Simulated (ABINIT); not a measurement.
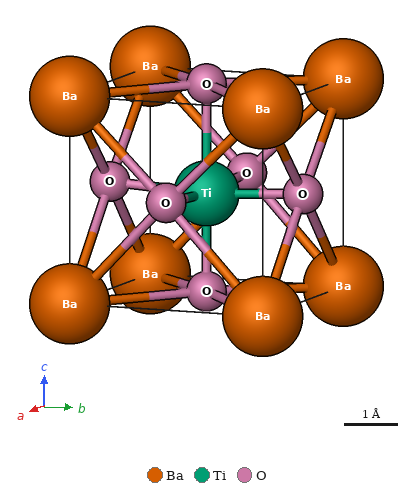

Fig. 1: The structure as given in the input (ball-and-stick view of the cell of the calculation, seen slightly off an axis).

**BaTiO3: single-point calculation**

BaTiO3 (P4mm, 5 atoms in the cell), computed with Kohn-Sham DFT of a periodic cell, PBEsol, JTH PAW PBE v2.0, no spin polarisation (ABINIT 10.8.3).

The structure derives from an entry of the Crystallography Open Database.

## What the program printed
```
.Version 10.8.3 of ABINIT
 Symmetries : space group P4 m m (# 99); Bravais tP (primitive tetrag.)
================================================================================
 Values of the parameters that define the memory need of the present run
     intxc =       0    ionmov =       0      iscf =      17    lmnmax =      18
     lnmax =       6     mgfft =      30  mpssoang =       3    mqgrid =    3001
     natom =       5  nloc_mem =       2    nspden =       1   nspinor =       1
    nsppol =       1      nsym =       8    n1xccc =       1    ntypat =       3
    occopt =       3   xclevel =       2
       mpw =        1735          nfft =       27000          nkpt =          18
Pmy_natom=         2
 PAW method is used; the additional fine FFT grid is defined by:
   mgfftf=        45    nfftf =     91125
================================================================================
================================================================================

--------------------------------------------------------------------------------
------------- Echo of variables that govern the present computation ------------
--------------------------------------------------------------------------------
 -outvars: echo values of preprocessed input variables --------
            acell      1.0000000000E+00  1.0000000000E+00  1.0000000000E+00 Bohr
              amu      1.37327000E+02  4.78800000E+01  1.59994000E+01
             ecut      1.90000000E+01 Hartree
           enunit           2
              ixc     -116133
         kptrlatt        5    0    0      0    5    0      0    0    5
          kptrlen      3.77926328E+01
            natom           5
            nband          24
            ngfft          30      30      30
          ngfftdg          45      45      45
             nkpt          18
            nstep         100
             nsym           8
           ntypat           3
           occopt           3
        pawecutdg      3.80000000E+01 Hartree
         pawxcdev           0
        prtebands           0
           prteig           0
           prtpot           1
         prtvclmb           1
           prtvha           1
            prtwf           0
            rprim      7.5585265533E+00  0.0000000000E+00  0.0000000000E+00
                       0.0000000000E+00  7.5585265533E+00  0.0000000000E+00
                       0.0000000000E+00  0.0000000000E+00  7.5929195687E+00
          spgroup          99
           tolvrs      1.00000000E-09
           tsmear      1.83746611E-03 Hartree
            typat      1  2  3  3  3
           useylm           1
           xangst      0.0000000000E+00  0.0000000000E+00  0.0000000000E+00
                       1.9998999986E+00  1.9998999986E+00  1.9688199987E+00
                       0.0000000000E+00  1.9998999986E+00  2.0773059986E+00
                       1.9998999986E+00  0.0000000000E+00  2.0773059986E+00
                       1.9998999986E+00  1.9998999986E+00  7.6341999948E-02
            xcart      0.0000000000E+00  0.0000000000E+00  0.0000000000E+00
                       3.7792632767E+00  3.7792632767E+00  3.7205305887E+00
                       0.0000000000E+00  3.7792632767E+00  3.9255394170E+00
                       3.7792632767E+00  0.0000000000E+00  3.9255394170E+00
                       3.7792632767E+00  3.7792632767E+00  1.4426547181E-01
             xred      0.0000000000E+00  0.0000000000E+00  0.0000000000E+00
                       5.0000000000E-01  5.0000000000E-01  4.9000000000E-01
                       0.0000000000E+00  5.0000000000E-01  5.1700000000E-01
                       5.0000000000E-01  0.0000000000E+00  5.1700000000E-01
                       5.0000000000E-01  5.0000000000E-01  1.9000000000E-02
            znucl       56.00000   22.00000    8.00000

================================================================================

 chkinp: Checking input parameters for consistency.

================================================================================
== DATASET  1 ==================================================================

--- !DatasetInfo
iteration_state: {dtset: 1, }
dimensions: {natom: 5, nkpt: 18, mband: 24, nsppol: 1, nspinor: 1, nspden: 1, mpw: 1735, }
cutoff_energies: {ecut:  19.0, pawecutdg:  38.0, }
electrons: {nelect:   4.00000000E+01, charge:   0.00000000E+00, occopt:   3.00000000E+00, tsmear:   1.83746611E-03, }
meta: {optdriver: 0, ionmov: 0, optcell: 0, iscf: 17, paral_kgb: 0, }
...

 Real(R)+Recip(G) space primitive vectors, cartesian coordinates (Bohr,Bohr^-1):
 R(1)=  7.5585266  0.0000000  0.0000000  G(1)=  0.1323009  0.0000000  0.0000000
 R(2)=  0.0000000  7.5585266  0.0000000  G(2)=  0.0000000  0.1323009  0.0000000
 R(3)=  0.0000000  0.0000000  7.5929196  G(3)=  0.0000000  0.0000000  0.1317016
 Unit cell volume ucvol=  4.3379355E+02 bohr^3
 Angles (23,13,12)=  9.00000000E+01  9.00000000E+01  9.00000000E+01 degrees

 Coarse grid specifications (used for wave-functions):

 getcut: wavevector=  0.0000  0.0000  0.0000  ngfft=  30  30  30
         ecut(hartree)=     19.000   => boxcut(ratio)=   2.01359

 Fine grid specifications (used for densities):

 getcut: wavevector=  0.0000  0.0000  0.0000  ngfft=  45  45  45
         ecut(hartree)=     38.000   => boxcut(ratio)=   2.08827

--- Pseudopotential description ------------------------------------------------
- pspini: atom type   1  psp file is ./Ba.GGA_PBE-JTH.xml
 Pseudopotential format is: paw10
 basis_size (lnmax)=  6 (lmn_size= 18), orbitals=   0   0   1   1   2   2
 Spheres core radius: rc_sph= 2.31518568
 Shapefunction is SIN type: shapef(r)=[sin(pi*r/rshp)/(pi*r/rshp)]**2
 Radius for shape functions =  1.90897922
 Compensation charge density is not taken into account in XC energy/potential

- pspini: atom type   2  psp file is ./Ti.GGA_PBE-JTH.xml
 Pseudopotential format is: paw10
 basis_size (lnmax)=  6 (lmn_size= 18), orbitals=   0   0   1   1   2   2
 Spheres core radius: rc_sph= 2.30802695
 Shapefunction is BESSEL type: shapef(r,l)=aa(1,l)*jl(q(1,l)*r)+aa(2,l)*jl(q(2,l)*r)
 Radius for shape functions =  2.01037111
 Compensation charge density is not taken into account in XC energy/potential

- pspini: atom type   3  psp file is ./O.GGA_PBE-JTH.xml
 Pseudopotential format is: paw10
 basis_size (lnmax)=  4 (lmn_size=  8), orbitals=   0   0   1   1
 Spheres core radius: rc_sph= 1.41465230
 Shapefunction is SIN type: shapef(r)=[sin(pi*r/rshp)/(pi*r/rshp)]**2
 Radius for shape functions =  1.20231231
 Compensation charge density is not taken into account in XC energy/potential

   4.03830477E+03                                ecore*ucvol(ha*bohr**3)
--------------------------------------------------------------------------------

================================================================================

--- !BeginCycle
iteration_state: {dtset: 1, }
solver: {iscf: 17, nstep: 100, nline: 4, wfoptalg: 10, }
tolerances: {tolvrs: 1.00E-09, }
...

     iter   Etot(hartree)      deltaE(h)  residm     nres2
 ETOT  1  -131.42219046142    -1.314E+02 2.775E+00 2.958E+01
 ETOT  2  -133.07516669929    -1.653E+00 1.061E-01 5.026E+00
 ETOT  3  -133.06916465881     6.002E-03 1.873E-01 1.402E+00
 ETOT  4  -133.07269690593    -3.532E-03 3.077E-02 1.610E+00
 ETOT  5  -133.06803923806     4.658E-03 1.563E-02 7.538E-02
 ETOT  6  -133.06813775070    -9.851E-05 6.793E-04 1.407E-02
 ETOT  7  -133.06817582453    -3.807E-05 9.840E-04 3.183E-03
 ETOT  8  -133.06817140325     4.421E-06 2.218E-04 1.914E-04
 ETOT  9  -133.06817201002    -6.068E-07 4.362E-04 3.955E-05
 ETOT 10  -133.06817197902     3.100E-08 7.110E-05 3.641E-06
 ETOT 11  -133.06817198607    -7.051E-09 4.512E-04 2.653E-07
 ETOT 12  -133.06817198612    -4.985E-11 1.055E-04 5.827E-08
 ETOT 13  -133.06817198611     8.811E-12 2.809E-04 3.682E-09
 ETOT 14  -133.06817198613    -2.646E-11 1.175E-04 4.400E-10

 At SCF step   14       nres2   =  4.40E-10 < tolvrs=  1.00E-09 =>converged.

 Cartesian components of stress tensor (hartree/bohr^3)
  sigma(1 1)=  1.11313753E-04  sigma(3 2)=  0.00000000E+00
  sigma(2 2)=  1.11313753E-04  sigma(3 1)=  0.00000000E+00
  sigma(3 3)=  7.84776931E-05  sigma(2 1)=  0.00000000E+00

--- !ResultsGS
iteration_state: {dtset: 1, }
comment   : Summary of ground state results
lattice_vectors:
- [  7.5585266,   0.0000000,   0.0000000, ]
- [  0.0000000,   7.5585266,   0.0000000, ]
- [  0.0000000,   0.0000000,   7.5929196, ]
lattice_lengths: [   7.55853,    7.55853,    7.59292, ]
lattice_angles: [ 90.000,  90.000,  90.000, ] # degrees, (23, 13, 12)
lattice_volume:   4.3379355E+02
convergence: {deltae: -2.646E-11, res2:  4.400E-10, residm:  1.175E-04, diffor: null, }
etotal    :  -1.33068172E+02
entropy   :   0.00000000E+00
fermie    :   1.79194270E-01
cartesian_stress_tensor: # hartree/bohr^3
- [  1.11313753E-04,   0.00000000E+00,   0.00000000E+00, ]
- [  0.00000000E+00,   1.11313753E-04,   0.00000000E+00, ]
- [  0.00000000E+00,   0.00000000E+00,   7.84776931E-05, ]
pressure_GPa:  -2.9529E+00
xred      :
- [  0.0000E+00,   0.0000E+00,   0.0000E+00, Ba]
- [  5.0000E-01,   5.0000E-01,   4.9000E-01, Ti]
- [  0.0000E+00,   5.0000E-01,   5.1700E-01,  O]
- [  5.0000E-01,   0.0000E+00,   5.1700E-01,  O]
- [  5.0000E-01,   5.0000E-01,   1.9000E-02,  O]
cartesian_forces: # hartree/bohr
- [ -0.00000000E+00,  -0.00000000E+00,   9.32992713E-04, ]
- [ -0.00000000E+00,  -0.00000000E+00,  -2.94398742E-03, ]
- [ -0.00000000E+00,  -0.00000000E+00,  -2.17648912E-03, ]
- [ -0.00000000E+00,  -0.00000000E+00,  -2.17648912E-03, ]
- [ -0.00000000E+00,  -0.00000000E+00,   6.36397294E-03, ]
force_length_stats: {min:   9.32992713E-04, max:   6.36397294E-03, mean:   2.91878626E-03, }
...

 Integrated electronic density in atomic spheres:
 ------------------------------------------------
 Atom  Sphere_radius  Integrated_density
    1        2.31519          6.54869528
    2        2.30803         10.30078347
    3        1.41465          4.54587184
    4        1.41465          4.54587184
    5        1.41465          4.54174822

================================================================================

 ----iterations are completed or convergence reached----

 Mean square residual over all n,k,spin=   31.274E-08; max=  11.746E-05
 reduced coordinates (array xred) for    5 atoms
       0.000000000000      0.000000000000      0.000000000000
       0.500000000000      0.500000000000      0.490000000000
       0.000000000000      0.500000000000      0.517000000000
       0.500000000000      0.000000000000      0.517000000000
       0.500000000000      0.500000000000      0.019000000000
 rms dE/dt=  1.5126E-02; max dE/dt=  2.2757E-02; dE/dt below (all hartree)
    1       0.000000000000      0.000000000000     -0.006680215142
    2       0.000000000000      0.000000000000      0.022757383152
    3       0.000000000000      0.000000000000      0.016929830304
    4       0.000000000000      0.000000000000      0.016929830304
    5       0.000000000000      0.000000000000     -0.047917211191

 cartesian coordinates (angstrom) at end:
    1      0.00000000000000     0.00000000000000     0.00000000000000
    2      1.99989999864902     1.99989999864902     1.96881999865231
    3      0.00000000000000     1.99989999864902     2.07730599857805
    4      1.99989999864902     0.00000000000000     2.07730599857805
    5      1.99989999864902     1.99989999864902     0.07634199994774

 cartesian forces (hartree/bohr) at end:
    1     -0.00000000000000    -0.00000000000000     0.00093299271296
    2     -0.00000000000000    -0.00000000000000    -0.00294398741672
    3     -0.00000000000000    -0.00000000000000    -0.00217648911850
    4     -0.00000000000000    -0.00000000000000    -0.00217648911850
    5     -0.00000000000000    -0.00000000000000     0.00636397294075
 frms,max,avg= 1.9918484E-03 6.3639729E-03   0.000E+00  0.000E+00 -5.320E-05 h/b

 cartesian forces (eV/Angstrom) at end:
    1     -0.00000000000000    -0.00000000000000     0.04797641427332
    2     -0.00000000000000    -0.00000000000000    -0.15138591969474
    3     -0.00000000000000    -0.00000000000000    -0.11191957038869
    4     -0.00000000000000    -0.00000000000000    -0.11191957038869
    5     -0.00000000000000    -0.00000000000000     0.32724864619879
 frms,max,avg= 1.0242496E-01 3.2724865E-01   0.000E+00  0.000E+00 -2.736E-03 e/A
 length scales=  1.000000000000  1.000000000000  1.000000000000 bohr
              =  0.529177210544  0.529177210544  0.529177210544 angstroms
 Fermi (or HOMO) energy (hartree) =   0.17919   Average Vxc (hartree)=  -0.42529
 Eigenvalues (hartree) for nkpt=  18  k points:
 kpt#   1, nband= 24, wtk=  0.00800, kpt=  0.0000  0.0000  0.0000 (reduced coord)
  -1.92022   -1.05159   -1.05046   -1.05046   -0.76275   -0.47090   -0.44649   -0.44444
  -0.21815   -0.21815   -0.21807    0.06186    0.06223    0.06223    0.10216    0.10216
   0.10555    0.13728    0.13764    0.13764    0.21206    0.22016    0.22016    0.29715
      occupation numbers for kpt#   1
   2.00000    2.00000    2.00000    2.00000    2.00000    2.00000    2.00000    2.00000
   2.00000    2.00000    2.00000    2.00000    2.00000    2.00000    2.00000    2.00000
   2.00000    2.00000    2.00000    2.00000    0.00000    0.00000    0.00000    0.00000
 prteigrs : prtvol=0 or 1, do not print more k-points.

 Fermi (or HOMO) energy (eV) =   4.87612   Average Vxc (eV)= -11.57263
 Eigenvalues (   eV  ) for nkpt=  18  k points:
 kpt#   1, nband= 24, wtk=  0.00800, kpt=  0.0000  0.0000  0.0000 (reduced coord)
 -52.25195  -28.61513  -28.58456  -28.58456  -20.75557  -12.81375  -12.14964  -12.09383
  -5.93615   -5.93615   -5.93412    1.68325    1.69339    1.69339    2.77982    2.77982
   2.87204    3.73546    3.74548    3.74548    5.77033    5.99089    5.99089    8.08575
 prteigrs : prtvol=0 or 1, do not print more k-points.

--- !EnergyTerms
iteration_state     : {dtset: 1, }
comment             : Components of total free energy in Hartree
kinetic             :  3.95749869593600E+01
hartree             :  2.92388445238222E+01
xc                  : -2.16332423306072E+01
Ewald energy        : -1.03499980227469E+02
psp_core            :  9.30927814466204E+00
local_psp           : -8.98835884259775E+01
PAW spherical_terms :  3.82553611206836E+00
internal            : -1.33068165244142E+02
'-kT*entropy'       : -3.80707173025040E-11
total_energy        : -1.33068165244180E+02
total_energy_eV     : -3.62096924150340E+03
...

--- !EnergyTermsDC
iteration_state     : {dtset: 1, }
comment             : '"Double-counting" decomposition of free energy'
band_energy         : -1.44282724345996E+01
Ewald energy        : -1.03499980227469E+02
psp_core            :  9.30927814466204E+00
xc_dc               : -2.74189606934844E+01
PAW spherical_terms :  2.96976322479493E+00
internal            : -1.33068171986097E+02
'-kT*entropy'       : -3.80707173025040E-11
total_energy_dc     : -1.33068171986135E+02
total_energy_dc_eV  : -3.62096942496134E+03
...

--- !EnergyTermsWithPAWCore
iteration_state     : {dtset: 1, }
comment             : 'Components of total free energy, including PAW core contributions'
Total energy        : -9.21071982814029E+03
Total energy DC     : -9.21071983488224E+03
Total energy (eV)   : -2.50636454847041E+05
Total energy DC (eV): -2.50636455030499E+05
...

 Cartesian components of stress tensor (hartree/bohr^3)
  sigma(1 1)=  1.11313753E-04  sigma(3 2)=  0.00000000E+00
  sigma(2 2)=  1.11313753E-04  sigma(3 1)=  0.00000000E+00
  sigma(3 3)=  7.84776931E-05  sigma(2 1)=  0.00000000E+00

-Cartesian components of stress tensor (GPa)         [Pressure= -2.9529E+00 GPa]
- sigma(1 1)=  3.27496367E+00  sigma(3 2)=  0.00000000E+00
- sigma(2 2)=  3.27496367E+00  sigma(3 1)=  0.00000000E+00
- sigma(3 3)=  2.30889345E+00  sigma(2 1)=  0.00000000E+00

== END DATASET(S) ==============================================================
================================================================================

 -outvars: echo values of variables after computation  --------
            acell      1.0000000000E+00  1.0000000000E+00  1.0000000000E+00 Bohr
           etotal     -1.3306817199E+02
            fcart     -0.0000000000E+00 -0.0000000000E+00  9.3299271296E-04
                      -0.0000000000E+00 -0.0000000000E+00 -2.9439874167E-03
                      -0.0000000000E+00 -0.0000000000E+00 -2.1764891185E-03
                      -0.0000000000E+00 -0.0000000000E+00 -2.1764891185E-03
                      -0.0000000000E+00 -0.0000000000E+00  6.3639729408E-03
            rprim      7.5585265533E+00  0.0000000000E+00  0.0000000000E+00
                       0.0000000000E+00  7.5585265533E+00  0.0000000000E+00
                       0.0000000000E+00  0.0000000000E+00  7.5929195687E+00
           strten      1.1131375269E-04  1.1131375269E-04  7.8477693093E-05
                       0.0000000000E+00  0.0000000000E+00  0.0000000000E+00
           xangst      0.0000000000E+00  0.0000000000E+00  0.0000000000E+00
                       1.9998999986E+00  1.9998999986E+00  1.9688199987E+00
                       0.0000000000E+00  1.9998999986E+00  2.0773059986E+00
                       1.9998999986E+00  0.0000000000E+00  2.0773059986E+00
                       1.9998999986E+00  1.9998999986E+00  7.6341999948E-02
             xred      0.0000000000E+00  0.0000000000E+00  0.0000000000E+00
                       5.0000000000E-01  5.0000000000E-01  4.9000000000E-01
                       0.0000000000E+00  5.0000000000E-01  5.1700000000E-01
                       5.0000000000E-01  0.0000000000E+00  5.1700000000E-01
                       5.0000000000E-01  5.0000000000E-01  1.9000000000E-02
 Calculation completed.
```

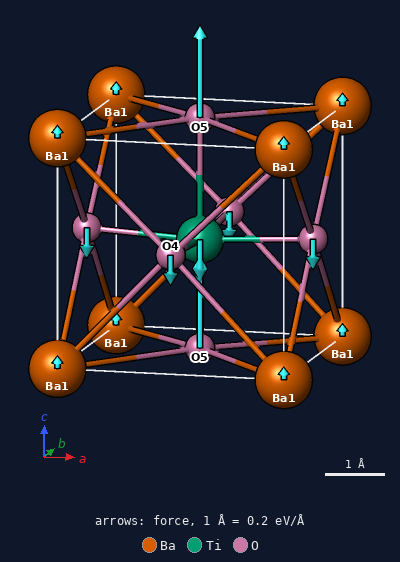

Fig. 2: Forces on the atoms as teal arrows (ball-and-stick view of the cell of the calculation, seen slightly off an axis; atoms are numbered from 1 in the order of the input). The largest act on O5 (0.33 eV/Å); Ti2 (0.15 eV/Å); O3, O4 (0.11 eV/Å). The geometry is not a stationary point of this energy.

This output came from the following input.

## The input
```
# Pseudopotentials
pp_dirpath "./"
pseudos "Ba.GGA_PBE-JTH.xml, Ti.GGA_PBE-JTH.xml, O.GGA_PBE-JTH.xml"

# Structure
acell 3*1.0
rprim
     7.5585265533     0.0000000000     0.0000000000
     0.0000000000     7.5585265533     0.0000000000
     0.0000000000     0.0000000000     7.5929195687
ntypat 3
znucl 56 22 8
natom 5
typat 1 2 3 3 3
xred
     0.0000000000     0.0000000000     0.0000000000
     0.5000000000     0.5000000000     0.4900000000
     0.0000000000     0.5000000000     0.5170000000
     0.5000000000     0.0000000000     0.5170000000
     0.5000000000     0.5000000000     0.0190000000

# Plane-wave basis
ecut 19.0
pawecutdg 38.0

# k points
kptopt 1
ngkpt 5 5 5
nshiftk 1
shiftk 0.0 0.0 0.0

# Exchange and correlation
ixc -116133

# Bands and occupations
nband 24
occopt 3
tsmear 0.05 eV

# SCF cycle
nstep 100
tolvrs 1.0e-9

# Output
iomode 3
prtwf 0
prteig 0
prtebands 0
enunit 2
prtden 1
prtvha 1
prtvclmb 1
prtpot 1
```

Run as:
```bash
mpirun --bind-to none -np 4 abinit run.abi > log 2>&1
```

## Results in brief

```tsv
quantity	value
outcome	converged
space group (tolerance 0.01 Å)	P4mm (99)
electrons treated	40
free energy	−3620.9694 eV
Fermi energy	4.876 eV
gap on the k-point mesh	1.90 eV
pressure	−2.95 GPa
largest force (length of the vector)	0.327 eV/Å
hardware	4 threads of Arm Neoverse V2, 24 GiB of memory available, shared host
wall time	16 s (CPU time 62 s)
peak memory	0.44 GiB
```
